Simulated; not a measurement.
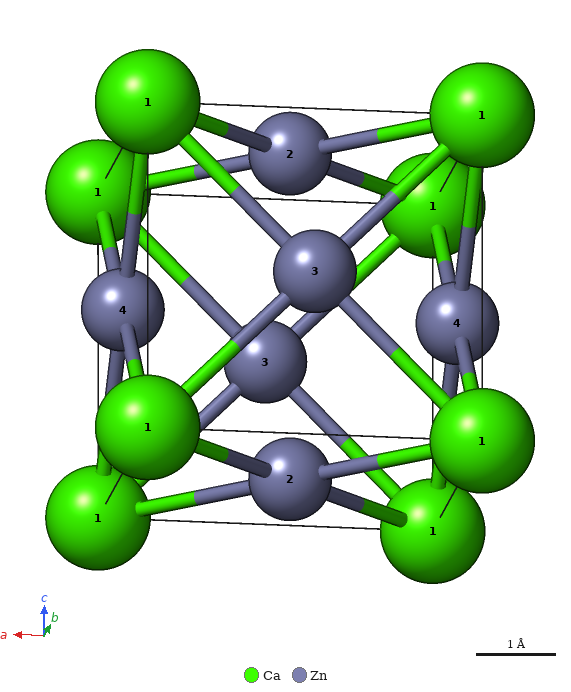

The starting point is a symmetric starting cell of CaZn$_{3}$. A ball-and-stick model of the cell of the calculation, seen from a free direction.

Level of theory: DFT PBEsol, scalar-relativistic, plane waves, PAW. Settings: plane-wave cutoff 420 eV; k-point mesh 10 × 10 × 10; occupations gaussian; smearing width 0.1 eV; no spin polarisation.

Now this is done to it. All lengths are scaled by +3.3 % (volume +10.1 %), the atoms keeping their fractional coordinates. No relaxation follows. The starting cell wasn't computed here and needn't be at equilibrium, so pressure and forces aren't due to the change alone.

The input:
```yaml
crystal:
  lattice:
    - [4.4764117438, 0.0, 0.0]
    - [0.0, 4.4764117438, 0.0]
    - [0.0, 0.0, 4.4764117438]
  atoms:
    - { symbol: Ca, position: [0.0, 0.0, 0.0] }
    - { symbol: Zn, position: [0.5, 0.5, 0.0] }
    - { symbol: Zn, position: [0.5, 0.0, 0.5] }
    - { symbol: Zn, position: [0.0, 0.5, 0.5] }
basis:
  ecutwfc: 420
kpoints:
  mp_grid: { grid: [10, 10, 10] }
hamiltonian:
  xc: pbesol
scf:
  occupations: { method: gaussian, width: 0.1 }
output:
  forces: true
  stress: true
  eigenvalues: true
```

Command:
```bash
dft run input.yaml --threads 1 --pin off --max-ram 1331MiB --backend cpu --events-out ev --progress --plain --runs-dir out
```

### What is the effect?

The pressure is −5.6 GPa (not all of it need come from the change, since the unchanged cell can be under pressure at this level too). All forces vanish by symmetry. Some distances before and after: Ca–Zn 3.065 → 3.165 Å. The space group stays Pm-3m (No. 221).

The changed structure in the same view:

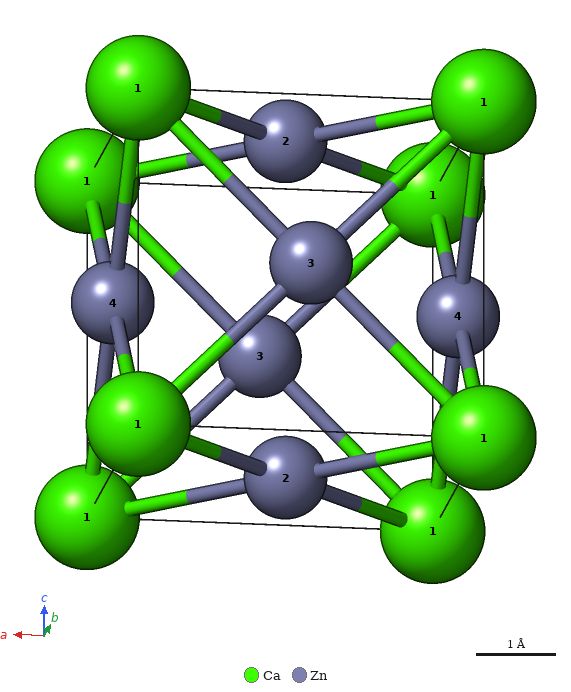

Cost: the PBEsol single point behind this (4 atoms in its input) needed 15 s of wall time on one thread (processor not recorded). The program was a development build.
